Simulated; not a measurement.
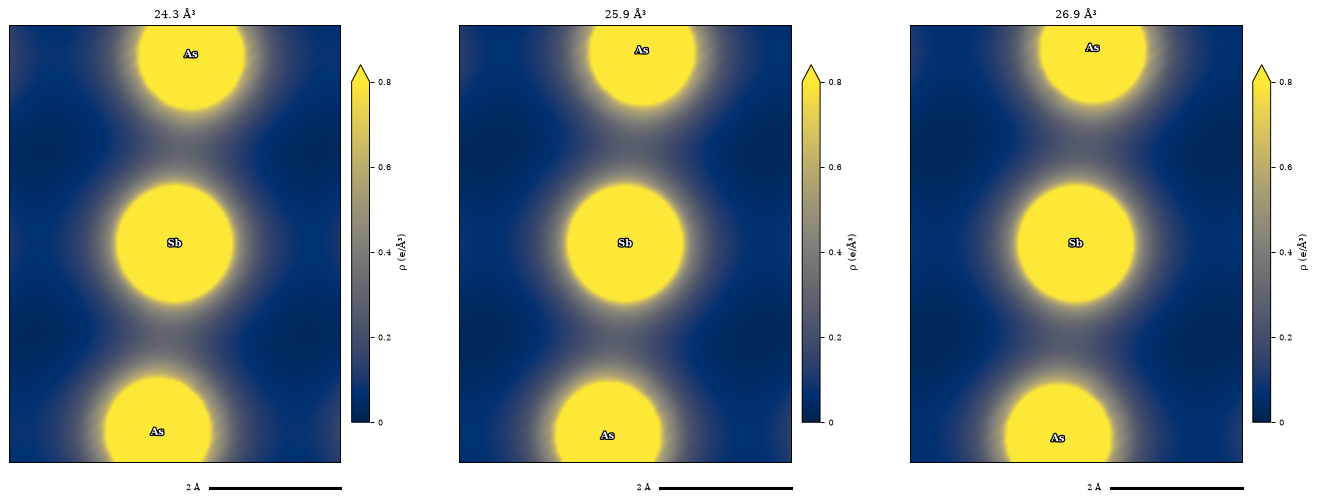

SbAs. The valence electron density of cells scaled evenly to different volumes (given per atom above each panel), on the (11̄0) plane of each (indices in the axes of the cell below), at one length scale and on one colour scale.

These are results of an electronic-structure code, Kohn-Sham DFT of a periodic cell, r2SCAN, JTH PAW LDA, not measurements.

The density is the valence pseudo-density of a PAW calculation; it isn't the true density close to the nuclei.

The largest cell:

```
Sb As
1.0
     2.05223    1.18485    3.68318
    -2.05223    1.18485    3.68318
     0.00000   -2.36971    3.68318
Sb As
1 1
Cartesian
  0.0000 0.0000 5.5248
  0.0000 0.0000 0.0000
```

| volume (Å³/atom) | Sb–As contact in the plane (Å) | ρ at its midpoint (e/Å³) | pressure (GPa) | 
| --- | --- | --- | --- |
| 24.33 | 2.904 | 0.300 | 0.1 | 
| 25.85 | 2.963 | 0.274 | −3.9 | 
| 26.36 | 2.982 | ? | ? | 
| 26.87 | 3.001 | 0.258 | −5.8 | 

Q: Estimate the missing row, and compare with the calculation.

A: Over the known rows ln ρ falls by 1.55 per Å of Sb–As distance (a least-squares line), which gives 0.266 e/Å³ at 2.982 Å; the calculation gives 0.266 e/Å³. For the pressure, a straight line in volume between the neighbouring rows gives −4.8 GPa; the calculation gives −4.9.

Time and hardware: 3 of the runs behind this (r2SCAN single point; inputs of 2 atoms) needed 23 to 72 s of wall time each, on one thread of AMD EPYC 9R45 (Zen 5) or Arm Neoverse V2. Launch command: `dft run input.yaml --threads 1 --pin off --max-ram 2560MiB --backend cpu --events-out ev --progress --plain --runs-dir out`. The hosts were shared, and the program was a development build.
